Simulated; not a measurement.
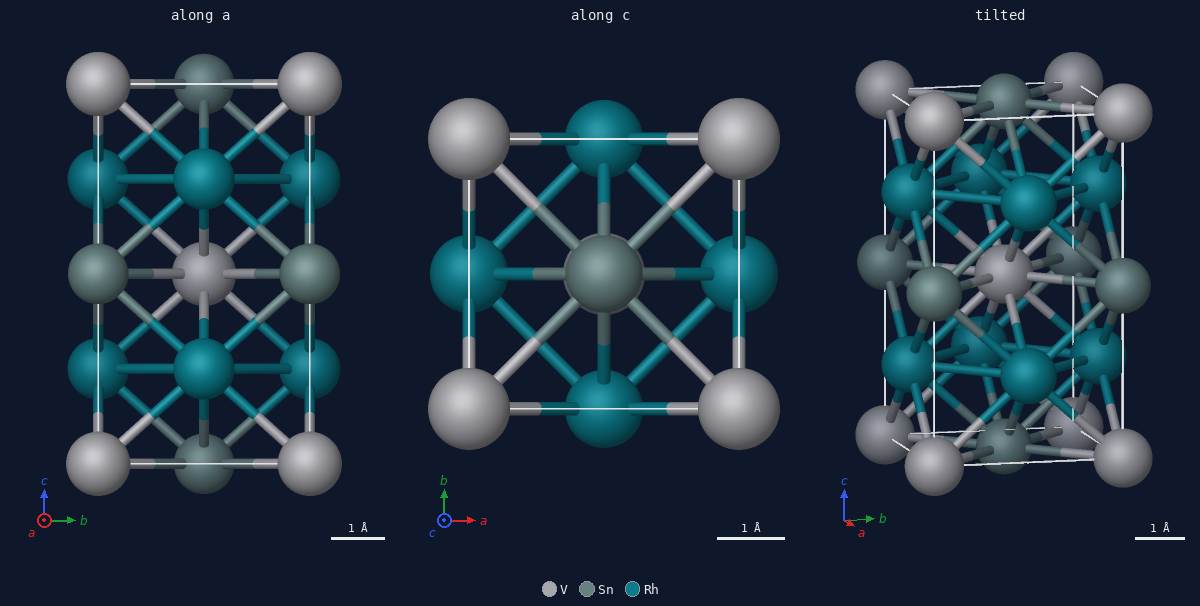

A ball-and-stick rendering, viewed along the a axis, along the c axis and slightly off an axis. The wireframe shows the conventional unit cell.

The cell measures a = 4.06 Å, b = 4.06 Å, c = 7.29 Å, α = 90.00°, β = 90.00°, γ = 90.00°.

Find the formula by counting the atoms in the cell.

VSnRh₂. The cell holds 2 V, 2 Sn, 4 Rh, counting shared atoms by their share.

Which of the Bravais lattices applies?

Body-centred tetragonal.

Name the space group.

I4/mmm (No. 139), with V on 2a, Sn on 2b and Rh on 4d.

Which atoms are bonded to V?

Each V has eight Rh and four Sn in a cuboctahedral arrangement (about 2.7 Å to Rh, 2.9 Å to Sn).

The structure was taken from a structure as deposited in the Crystallography Open Database. Earlier steps of the study may have refined or changed the cell and positions. It was set up as input for a calculation with the program.

Cost: the run behind this (4 atoms in its input) lasted 2.4 s of wall time on one thread (processor not recorded). The program was a development build.
